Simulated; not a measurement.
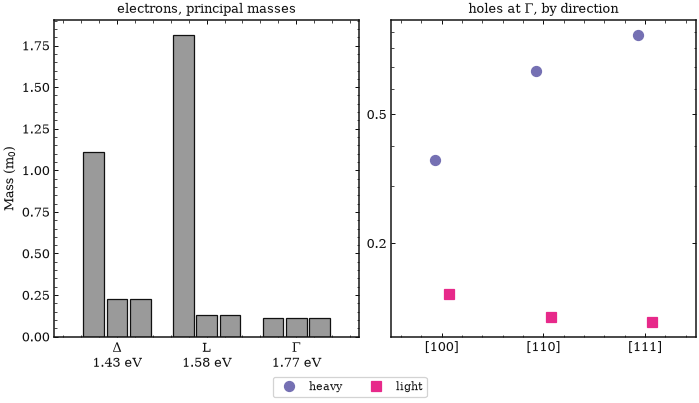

Effective masses at the band extrema of zincblende GaP, space group F-43m (No. 216), 2 atoms in the primitive cell, in a cell relaxed beforehand (cubic a = 5.439 Å), in units of the free-electron mass, from finite differences of the levels. Left, the three principal masses of each conduction valley, with its energy above the valence top; right, the masses of the bands that meet at the valence top. Δ is the valley on the line from Γ to X. Each mass comes from the mean inverse mass of a pair of spin states, which spin-orbit coupling splits away from the extremum where the crystal has no centre of inversion.

Level of theory: PBEsol, all-electron LAPW, spin-orbit coupling, no magnetisation, 8×8×8 k mesh, fixed occupations.

What are the masses of the lowest valley?

It lies at Δ, 1.43 eV above the valence top, with one mass of 1.11 and two of 0.225. Its 6 equivalent valleys give a density-of-states mass N^(2/3) (m1 m2 m3)^(1/3) = 1.26, and averaged over them a conductivity mass 3/(1/m1 + 1/m2 + 1/m3) = 0.306.

How do the hole masses depend on direction?

Along [100] 0.362 and 0.139; along [110] 0.681 and 0.118; along [111] 0.88 and 0.114. In the Luttinger form that is γ1 = 4.98, γ2 = 1.10 and γ3 = 1.91.

Not shown: a further valence band at Γ, 0.086 eV under the top.

```csv
valley,energy (eV),valleys,m1,m2,m3
Δ,1.43,6,1.11,0.225,0.225
L,1.58,4,1.81,0.132,0.132
Γ,1.77,1,0.111,0.111,0.111
```

Measured GaP has its conduction bottom near X; the order of its valleys hangs on the functional and the volume. LDA, GGA and most meta-GGA functionals understate gaps. An understated gap makes light masses too light.

The run behind this (2 atoms in its input) needed 26 s (wall time) on 2 threads of Intel Xeon 6975P-C (Granite Rapids), with a peak memory of 0.52 GiB. The command was `dft run input.yaml --threads 2 --pin off --max-ram 5120MiB --backend cpu --events-out ev --progress --plain --runs-dir out`. The host was shared with other jobs. The program was a development build.
